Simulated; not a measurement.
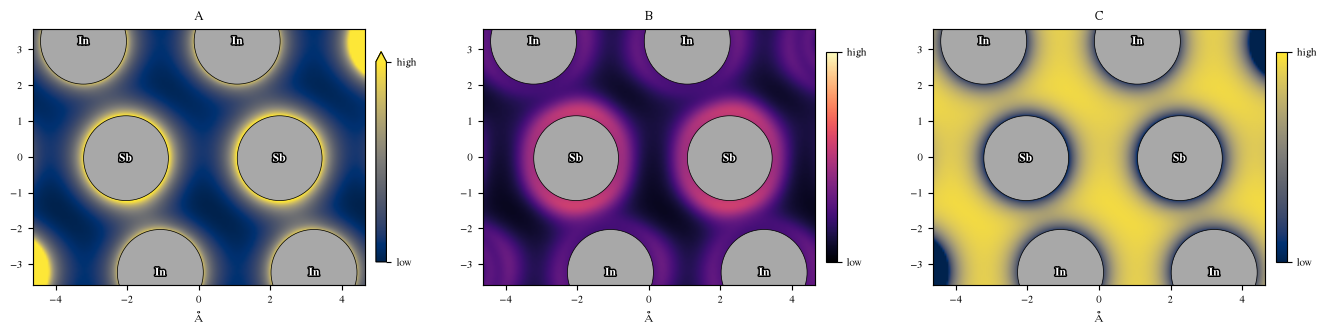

InSb: 3 fields on the (111) plane of the conventional cell, with unlabelled colour scales. Grey discs cover the atomic cores.

Space group Pmm2; a structure from a database of computed crystals, not necessarily the ambient phase; changed on purpose from its base cell (mode 4 frozen in at -0.698 Å, normal strain along x +0.0000); PAW files of the earlier set (soft_1).

Level of theory: DFT PBEsol, scalar-relativistic, plane waves, PAW.

```xyz
2
Lattice="0.0000 3.0362 0.0000 0.0000 0.0000 6.0964 3.0362 0.0000 0.0000" Properties=species:S:1:pos:R:3 pbc="T T T"
In    2.3382    0.0000    0.0000
Sb    0.6582    0.0000    3.0482
```

Question: Match the panels to the quantities (electron localisation function, electrostatic potential energy of an electron and valence pseudo-density).

Answer: Panel A: valence pseudo-density. Panel B: electron localisation function. Panel C: electrostatic potential energy of an electron (low next to the atoms, rising into the space between them). From the grid: In–Sb (3.34 Å): the density is about 0.15 e/Å³ at the midpoint; the ELF is about 0.35 at the midpoint; no shared electron pair shows on this line. In–Sb (3.48 Å): the density is about 0.12 e/Å³ at the midpoint; the ELF is about 0.30 at the midpoint; no localised pair shows between them.

Run time: the PBEsol single point behind this (2 atoms in its input) took 27 s of wall time on one thread of Intel Xeon Platinum 8375C (Ice Lake), with a peak memory of 0.63 GiB. Launch command: `dft run input.yaml --threads 1 --pin off --max-ram 2048MiB --backend cpu --events-out ev --progress --plain --runs-dir out`. The host was shared, so the time is rough. The program was a development build.
